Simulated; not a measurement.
**Band-structure calculation, with input and output: P**

P (Pm-3m, 1 atom in the cell), computed with DFT r2SCAN, scalar-relativistic, plane waves, PAW, no spin polarisation.

The structure derives from an entry of the Crystallography Open Database.

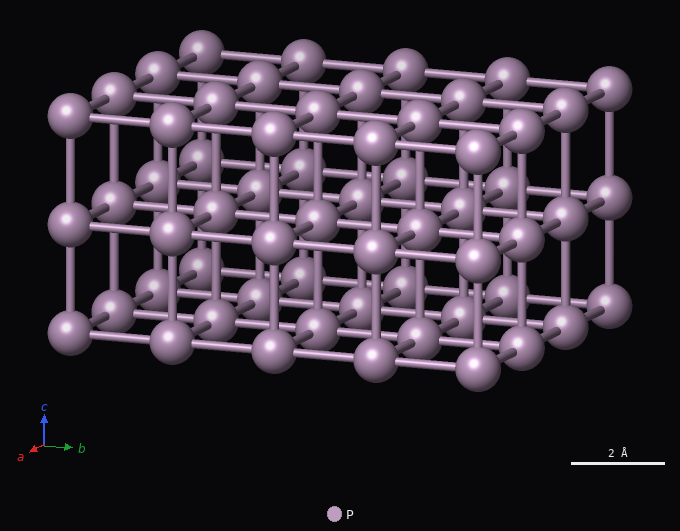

**Figure 1.** The structure as given in the input (ball-and-stick view of the cell of the calculation, repeated 3 × 4 × 2, seen slightly off an axis).

**Input**
```yaml
crystal:
  lattice:
    - [2.4072602641, 0.0, 0.0]
    - [0.0, 2.4072602641, 0.0]
    - [0.0, 0.0, 2.407368609]
  atoms:
    - { symbol: P, position: [0.0, 0.0, 0.0] }
basis:
  ecutwfc: 500
kpoints:
  mp_grid: { grid: [18, 18, 18] }
  band_path:
    path:
      - [[0.0, 0.0, 0.0], [0.0, 0.4999925, 0.0], [0.4999925, 0.4999925, 0.0], [0.0, 0.0, 0.0], [0.4999925, 0.4999925, 0.500015], [0.0, 0.4999925, 0.0]]
      - [[0.4999925, 0.4999925, 0.500015], [0.4999925, 0.4999925, 0.0]]
    npoints: 14
hamiltonian:
  xc: r2scan
scf:
  occupations: { method: gaussian, width: 0.1 }
  n_extra_bands: 6
output:
  forces: true
  stress: true
  eigenvalues: true
  populations: true
  dos: { projected: true, de: 0.02, nscf_kmesh: { grid: [27, 27, 27] } }
  bader: true
  write_density: true
  write_potential: true
  elf: true
  volumetric_format: npy
```

Run on 1 thread of Arm Neoverse V1, 112 GiB of memory available, shared host.

Run as:
```bash
dft run input.yaml --threads 1 --pin off --max-ram 2560MiB --backend cpu --events-out ev --progress --plain --runs-dir out
```

**The program's output**
```
Warning: 32 symmetry operations that the atoms keep within the bar at which the run's group was sought (crystal.symmetry.tolerance 1.0e-5, or twice it) were not taken beside the 16 unitary ones that the detection took (of a slab, those that keep its plane). If the more symmetric cell is meant, write the vectors of crystal.lattice to more decimals, or, with the positions in fractional coordinates, give it by lengths and angles (which lays the cell in the standard orientation, to which the deck's other Cartesian keys then refer), with the lengths that are meant to be equal typed equal, the angles likewise, and each angle that the symmetry fixes typed at its exact value (of a frozen-density pass: in the run whose state it reads). The detection then takes those 32 too, where the atoms keep them as a group. The lattice (crystal.lattice as typed, or as saved on a frozen-density pass laid at its state's geometry) misses each of them by more than the tolerance, the farthest off changing a squared length by the fraction 9.0e-5. The run does not impose them: its cell is that one, or, where this deck is also told that its lattice was moved onto its group, that cell laid onto the operations that were taken. If the cell is strained on purpose, what lies past the tolerance is rightly left out.
scf.n_extra_bands = 6 over 3 filled bands (N_el = 5.0): the run solves 9 bands
Engine: dft, aarch64-unknown-linux-gnu
Pseudopotentials: kind: paw
Pseudopotential: P, paw, valence charge 5, recommended cutoff 500 eV (meta_gga), P.paw
Functional definition: r2SCAN
  parameter k0 = 0.174
  parameter k1 = 0.065
  parameter a1 = 4.9479
  exchange = r2scan_x(k0 = k0, k1 = k1, a1 = a1)
  correlation = r2scan_c
Crystal: 1 atoms, lattice volume = 13.950 Å³
Basis set: ecut = 500 eV, 365 PW (Γ), exchange–correlation on 72×72×72 points (64 copies of the dense FFT grid, shifted against one another)
Bands: 9, of which v1, the nominal top of the filled ones, is band 3 counted from 1 (2 counted from 0)
Symmetry: 16 space group operations
Space group: P4/mmm (ITA 123), of the structure as read, at distance tolerance 2.4e-5 Å
k-points: 550 of 5832
Non-local potential: P, projectors of the file, l = 0: 2, l = 1: 2, l = 2: 2
PAW form: soft (Blöchl's): semilocal exchange-correlation on the pseudo side does not see the compensation charge
PAW frozen core: P, regenerated for the run's functional (the file was generated under x = pbe(κ = 0.804, μ = 0.2195149727645171), c = pbe(β = 0.06672455060314922))
PAW one-centre angular grid: P, 302 points (default); XC on 160 Gauss nodes
Initial density: superposition of atomic densities (neutral atoms: chi_scale 0, normalization atom), corrected by the library's trained network
Initial wavefunctions: pseudopotential atomic-orbital guess
Functional: x = r2scan, c = r2scan; τ floored in thin density (d = 2e-4 eV/Å³)
SCF iter   1: F=—  HF=-758.973935 eV  |F-HF|=—  |Δ(HF+E_count)|=         —  Δρ=5.94e-3  dr2=2.46e-3  dr2_τ=7.12e-3  ethr=1.77e-3  ⟨swp⟩=6.4  Hψ=42505  notcnv=0  defer=130
preconditioner: auto → none  [metal: Δε(μ)=0.018 eV  Ē_g=20.750 eV  σ=0.100 eV  W_gap=0.10  n_scr=0 (ndim 8)  ℏωp=22.2 eV  f_vac=0.000  D(μ)=0.40/eV (n_scr^D=0)]
SCF iter   2: F=—  HF=-759.001257 eV  |F-HF|=—  |Δ(HF+E_count)|=   2.73e-2  Δρ=3.60e-3  dr2=9.41e-4  dr2_τ=2.35e-5  ethr=4.92e-5  ⟨swp⟩=2.0  Hψ=13332  notcnv=0  defer=973
SCF iter   3: F=—  HF=-759.001683 eV  |F-HF|=—  |Δ(HF+E_count)|=   4.26e-4  Δρ=6.14e-4  dr2=3.70e-5  dr2_τ=2.24e-6  ethr=1.88e-5  ⟨swp⟩=2.0  Hψ=5348  notcnv=0  defer=973
SCF iter   4: F=—  HF=-759.001720 eV  |F-HF|=—  |Δ(HF+E_count)|=   3.71e-5  Δρ=1.57e-4  dr2=2.47e-6  dr2_τ=1.01e-7  ethr=7.40e-7  ⟨swp⟩=2.0  Hψ=5354  notcnv=0  defer=973
iter 5 did not close the SCF: its close was put off for the readings that it lacked (scf_convergence_deferred on its scf_iter line)
SCF iter   5: F=-759.001723 eV  HF=-759.001723 eV  |F-HF|=3.10e-8  |Δ(HF+E_count)|=   2.82e-6  Δρ=1.59e-5  dr2=2.27e-8  dr2_τ=1.17e-9  ethr=4.94e-8  ⟨swp⟩=2.2  Hψ=5351  notcnv=0  defer=973
SCF iter   6: F=-759.001723 eV  HF=-759.001723 eV  |F-HF|=4.04e-11  |Δ(HF+E_count)|=   3.39e-8  Δρ=8.32e-7  dr2=8.41e-11  dr2_τ=3.06e-12  ethr=4.53e-10  ⟨swp⟩=10.3  Hψ=32696  notcnv=0
SCF 1 converged in 6 iterations: F = -759.001723 eV  dr2 = 8.41e-11
  greatest PAW one-centre occupation: 0.795 electrons in one spin orbital (limit 2), on the P atom at site 0 (counted from 0), in its partial waves of l = 0
```

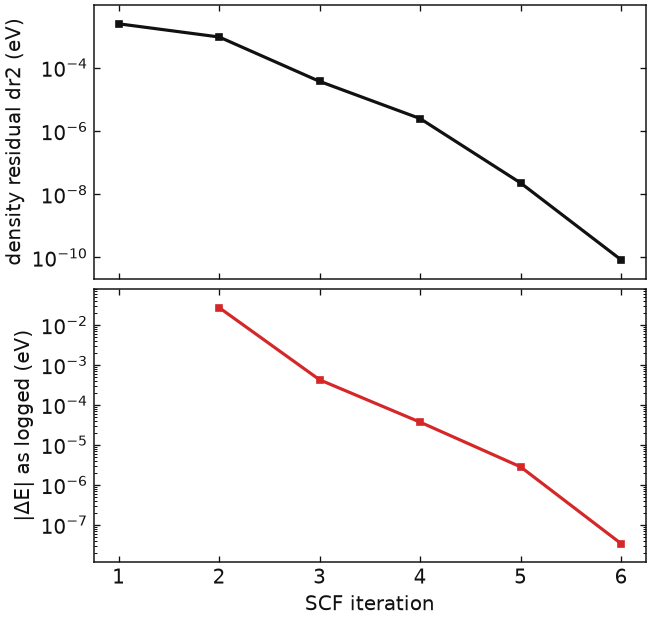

**Figure 2.** Convergence of the self-consistent field: density residual dr2 and size of the energy change against the SCF iteration. The residual falls at every step.

```
NSCF: frozen V_eff on 86 k-points
NSCF: frozen V_eff on 1470 k-points
SCF converged after 6 iterations
Free energy (F): -759.001723 eV
Harris-Foulkes:  -759.001723 eV  (|F-HF|=4.04e-11)
Internal energy: -758.999530 eV  (E = F + TS)
E sigma→0 (E₀):  -759.000626 eV
Entropy (-TS):   -0.002193 eV (-2.193 meV/atom)
Fermi energy:    11.591334 eV
--- Per-component energies (eV) ---
  E_band       = 22.145817
  E_kinetic    = 72.606696
  E_local      = -22.256731  (includes V_loc(G=0)·N_el)
  E_nonlocal   = 32.680889
  E_hartree    = 5.331897
  E_xc         = -59.468733
  E_vxc        = -66.894263  (∫ρ·V_xc dr)
  E_paw        = -575.655595  (= ΣΔE_a)
  E_vpaw       = -7.755552  (= ΣTr[D̂ρ^β])
  E_aug_tail   = 0.000001  (compensation charges beyond the density's cutoff)
  E_vtau       = 3.101018  (kinetic-family band-sum trace: ∫τ·v_τ [+ j·A + Jᵃ·Aᵃ] dr)
  E_ewald      = -212.147111
  E_core_change = -0.090842  (= ΣΔE_core)
  E_smearing   = -0.002193  (= −TS)
  E_closure    = -0.000000  (closes the sum)
  Σ components = -759.001723   (vs F -759.001723, Δ=0.00e0)
--- Forces (eV/Å), atoms counted from 1 ---
  atom   1  P      0.00000000     0.00000000     0.00000000
  max |Σ_I F_I| component: 1.39e-32 eV/Å
--- Stress (GPa, compression-positive) ---
        4.561260       0.000000       0.000000
        0.000000       4.561260       0.000000
        0.000000       0.000000       4.557001
  P = ⅓ Tr σ = 4.5598 GPa (45.598 kbar)
--- Band table (eV; the first three rows and the last of 550) ---
  k-point 0: bands = ["-6.1123", "17.2726", "17.2747", "17.2747", "18.6632", "18.6637", "27.8406", "37.1201", "37.1201"]
  k-point 1: bands = ["-6.0357", "15.6462", "17.3362", "17.3362", "18.7230", "20.2063", "28.0854", "36.6160", "36.6160"]
  k-point 2: bands = ["-5.8065", "13.4906", "17.5193", "17.5193", "18.8984", "22.0724", "28.8451", "35.3689", "35.3689"]
  k-point 549: bands = ["9.2570", "9.2570", "9.2580", "10.7823", "16.5056", "16.5062", "16.5062", "23.6057", "44.1041"]
--- Löwdin populations: 1 site ---
  site symbol       q [e]
     0      P      4.9095
  spilling = 0.018092 (of n_electrons = 5.000000)
--- Bader charges: 1 site ---
  site symbol  charge [e]  shift [e]
     0      P      0.0000     0.0000
  estimated error of the sums over rays = 6.9e-7 e
```

**File bader_charges.tsv**
```
# site	symbol	x_ang	y_ang	z_ang	partial_charge_e	electrons	volume_ang3	relative_density_drop	shared_charge_e	partial_wave_shift_e
# quadrature_error_electrons = 6.9e-7
0	P	0.0000	0.0000	0.0000	0.00000	15.00000	13.95	-	0.00000	0.00000
```

**File populations.tsv**
```
# site	symbol	l	j	q
# orbitals = lowdin
# n_electrons = 5.000000
# spilling = 0.018092
0	P	0_3S	-	1.563096
0	P	1_3P	-	3.346442
```

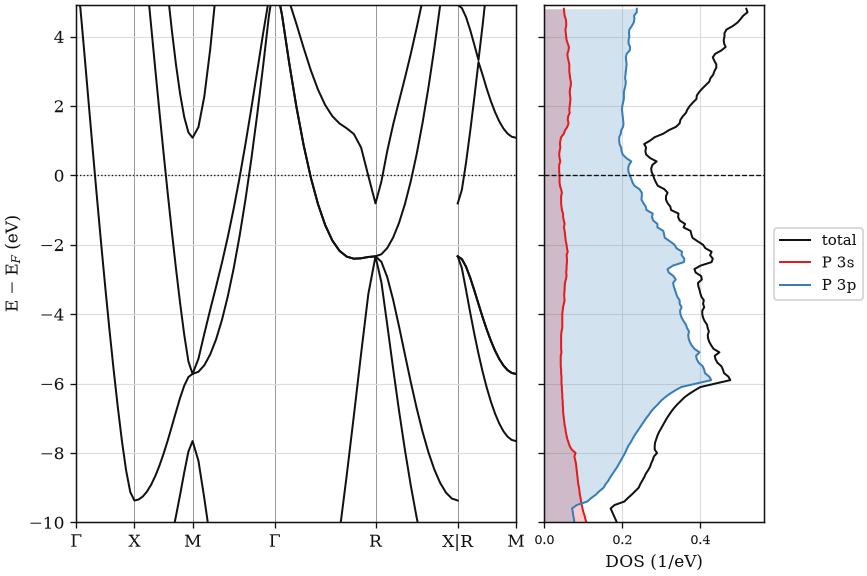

**Figure 3.** Band structure along Γ–X–M–Γ–R–X|R–M and density of states (projected on Löwdin-orthogonalised atomic shells), with energies from the Fermi level. Bands cross the Fermi level: a metal at this level of theory.

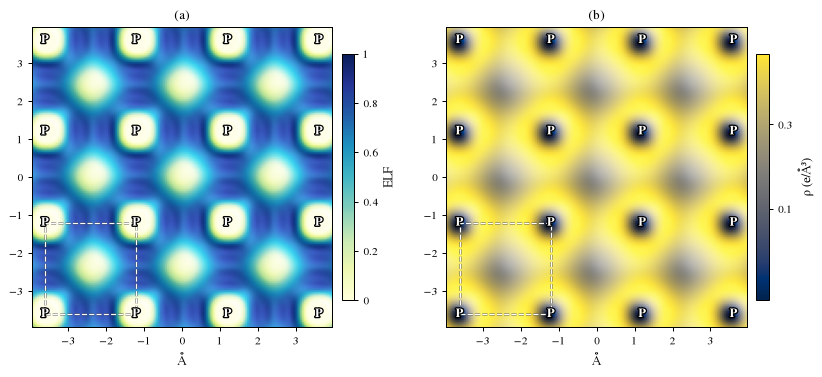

**Figure 4.** (a) ELF; (b) valence pseudo-density on the (100) plane of the conventional cell. P–P (2.41 Å): ρ at the midpoint is about 0.56 e/Å³; the ELF peaks at about 0.85 between the atoms, which marks a shared electron pair. Away from the nuclei the density in this plane falls to 0.15 e/Å³ at its lowest. The fields are those of the smooth PAW valence density.

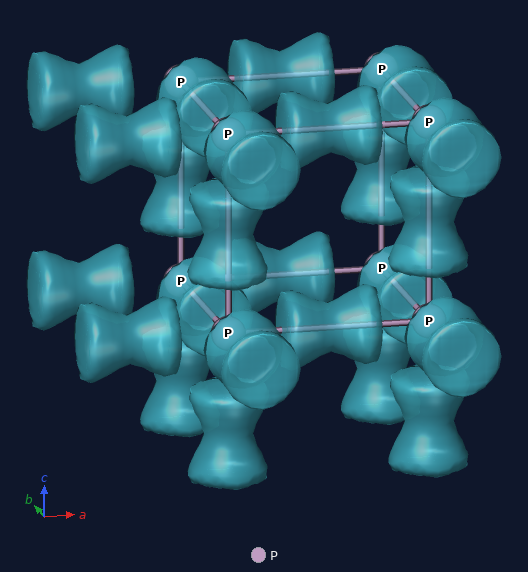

**Figure 5.** Isosurface of the ELF at 0.75 (cyan), seen slightly off an axis. Only the valence region is drawn (cores and ρ < 0.01 e/Å³ removed). Sticks mark near contacts. The outline is the cell set on symmetry axes. Values along some short contacts: P–P (2.41 Å): the ELF peaks at about 0.85 between the atoms, which marks a covalent bond.

**Results in brief**

- outcome: converged
- space group (tolerance 0.01 Å): Pm-3m (221)
- electrons treated: 5
- free energy: −759.0017 eV
- Fermi energy: 11.591 eV
- gap on the k-point mesh: none (metallic)
- pressure: 4.56 GPa
- largest force (length of the vector): under 0.001 eV/Å
- wall time: 34 s
- peak memory: 0.41 GiB

The program warns: near-symmetries of the structure were not used.
